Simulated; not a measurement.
## A series of single points on Ge

System: Ge (I4₁/amd, 2 atoms in the cell).
Method: DFT r2SCAN, scalar-relativistic, plane waves, PAW, no spin polarisation.

The 5 runs differ only in the geometry, by a strain of the cell at fixed fractional positions. Against run 3, the strain is εxx = η and εyy = η. The structure derives from a Materials Project entry.

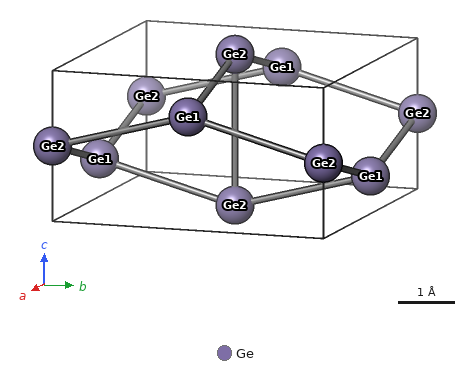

Figure 1. The structure of run 3 (ball-and-stick view of the cell 2 times as large as that of the calculation, set on its symmetry axes, seen slightly off an axis; atoms are numbered from 1 in the order of the input). An atom can appear more than once, as a periodic image.

### Input of run 3
```yaml
crystal:
  lattice:
    - [-2.574489719, 2.574489719, 1.3764514536]
    - [2.574489719, -2.574489719, 1.3764514536]
    - [2.574489719, 2.574489719, -1.3764514536]
  atoms:
    - { symbol: Ge, position: [0.25, 0.75, 0.5] }
    - { symbol: Ge, position: [0.5, 0.5, 0.0] }
basis:
  ecutwfc: 500
kpoints:
  mp_grid: { grid: [20, 20, 20] }
hamiltonian:
  xc: r2scan
scf:
  occupations: { method: gaussian, width: 0.15 }
output:
  forces: true
  stress: true
  eigenvalues: true
```

Command:
```bash
dft run input.yaml --threads 1 --pin off --max-ram 2560MiB --backend cpu --events-out ev --progress --plain --runs-dir out
```

Run 4 differs from it as follows:
```diff
-    - [-2.574489719, 2.574489719, 1.3764514536]
-    - [2.574489719, -2.574489719, 1.3764514536]
-    - [2.574489719, 2.574489719, -1.3764514536]
+    - [-2.6131070648, 2.6131070648, 1.3764514536]
+    - [2.6131070648, -2.6131070648, 1.3764514536]
+    - [2.6131070648, 2.6131070648, -1.3764514536]
```

### Results, with one run withheld

```csv
run,strain parameter η (%),"free energy per atom, from the lowest run given (meV)",pressure (GPa)
1,−3.0000,28.41,7.86
2,−1.5000,8.73,4.62
3,0.0000,0.00,1.89
4,1.5000,?,?
5,3.0000,10.99,−2.46
```

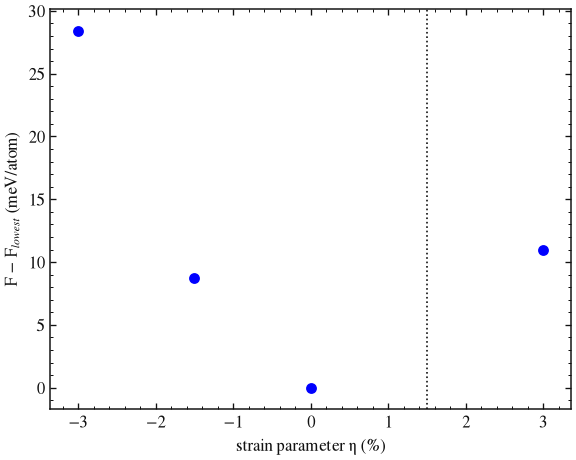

Figure 2. Free energy per atom of the runs given; the dotted line marks run 4.

Fit the runs given and predict run 4.

A quadratic polynomial in the coordinate, fitted to the 4 runs given, misses them by at most 0.32 meV per atom. With x = η + 0.3750, it reads F = 1.1497 − 4.535 x + 2.2111 x² (meV per atom). At run 4 it gives 0.42 meV per atom, and the run itself gives 0.97. The fit has its minimum at η = 0.6505 %.

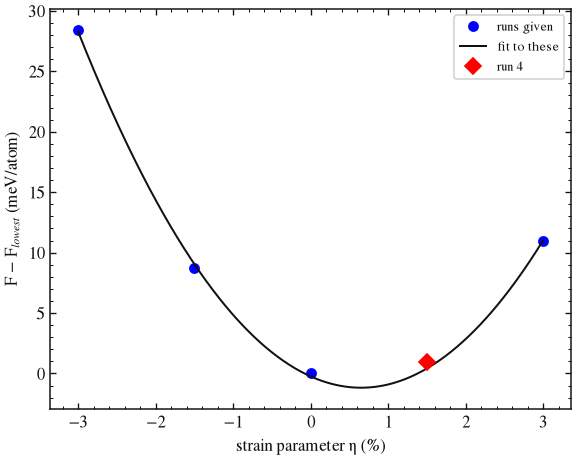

Figure 3. The fit and the withheld run.

### Output, shortened to warnings, some set-up lines, iterations and results (run 4)
```
Basis set: ecut = 500 eV, 941 PW (Γ), exchange–correlation on 120×120×120 points (64 copies of the dense FFT grid, shifted against one another)
Symmetry: 16 space group operations
k-points: 641 of 8000
Initial density: superposition of atomic densities (neutral atoms: chi_scale 0, normalization atom), corrected by the library's trained network
[...]
SCF iter   1: F=—  HF=-8605.051364 eV  |F-HF|=—  |Δ(HF+E_count)|=         —  Δρ=7.04e-3  dr2=5.87e-3  dr2_τ=1.63e-3  ethr=1.77e-3  ⟨swp⟩=5.1  Hψ=47445  notcnv=0
SCF iter   2: F=—  HF=-8605.075950 eV  |F-HF|=—  |Δ(HF+E_count)|=   2.46e-2  Δρ=2.62e-3  dr2=1.17e-3  dr2_τ=2.25e-5  ethr=2.09e-5  ⟨swp⟩=2.0  Hψ=27952  notcnv=0  defer=56
SCF iter   3: F=—  HF=-8605.076561 eV  |F-HF|=—  |Δ(HF+E_count)|=   6.11e-4  Δρ=1.71e-3  dr2=5.96e-4  dr2_τ=7.19e-6  ethr=4.19e-6  ⟨swp⟩=1.0  Hψ=11472  notcnv=0  defer=56
SCF iter   4: F=—  HF=-8605.076879 eV  |F-HF|=—  |Δ(HF+E_count)|=   3.18e-4  Δρ=6.14e-4  dr2=9.45e-5  dr2_τ=1.10e-6  ethr=2.13e-6  ⟨swp⟩=2.0  Hψ=13028  notcnv=0  defer=56
SCF iter   5: F=—  HF=-8605.076926 eV  |F-HF|=—  |Δ(HF+E_count)|=   4.77e-5  Δρ=1.16e-4  dr2=4.08e-6  dr2_τ=2.80e-8  ethr=3.38e-7  ⟨swp⟩=2.0  Hψ=14046  notcnv=0  defer=56
SCF iter   6: F=-8605.076928 eV  HF=-8605.076928 eV  |F-HF|=2.29e-9  |Δ(HF+E_count)|=   1.58e-6  Δρ=1.04e-5  dr2=5.01e-8  dr2_τ=3.04e-10  ethr=3.57e-10  ⟨swp⟩=3.4  Hψ=47198  …
SCF 1 converged in 6 iterations: F = -8605.076928 eV  dr2 = 5.01e-8
SCF converged after 6 iterations
Free energy (F): -8605.076928 eV
Harris-Foulkes:  -8605.076928 eV  (|F-HF|=2.29e-9)
Internal energy: -8605.068862 eV  (E = F + TS)
E sigma→0 (E₀):  -8605.072895 eV
Entropy (-TS):   -0.008066 eV (-4.033 meV/atom)
Fermi energy:    10.827736 eV
--- Per-component energies (eV) ---
  E_band       = -246.313457
  E_kinetic    = 220.825219
  E_local      = -4316.707312  (includes V_loc(G=0)·N_el)
  E_nonlocal   = 835.700483
  E_hartree    = 1892.444836
  E_xc         = -138.134677
  E_vxc        = -135.941215  (∫ρ·V_xc dr)
  E_paw        = -4063.770145  (= ΣΔE_a)
  E_vpaw       = -642.833770  (= ΣTr[D̂ρ^β])
  E_aug_tail   = 0.000034  (compensation charges beyond the density's cutoff)
  E_vtau       = 7.766143  (kinetic-family band-sum trace: ∫τ·v_τ [+ j·A + Jᵃ·Aᵃ] dr)
  E_ewald      = -3033.255767
  E_core_change = -2.171532  (= ΣΔE_core)
  E_smearing   = -0.008066  (= −TS)
  E_closure    = -0.000000  (closes the sum)
  Σ components = -8605.076928   (vs F -8605.076928, Δ=0.00e0)
--- Forces (eV/Å), atoms counted from 1 ---
  atom   1  Ge     0.00000000     0.00000000     0.00000000
  atom   2  Ge     0.00000000     0.00000000     0.00000000
  max |Σ_I F_I| component: 8.33e-17 eV/Å
--- Stress (GPa, compression-positive) ---
       -1.647527      -0.000000      -0.000000
       -0.000000      -1.647527       0.000000
        0.000000       0.000000       1.893162
  P = ⅓ Tr σ = -0.4673 GPa (-4.673 kbar)
```

Time and hardware: 5 timed runs behind this (r2SCAN single point; inputs of 2 atoms) needed 20 to 25 s of wall time each (median 23 s), on one thread of Intel Xeon 6975P-C (Granite Rapids). The hosts were shared, so the times are rough. The program was a development build.
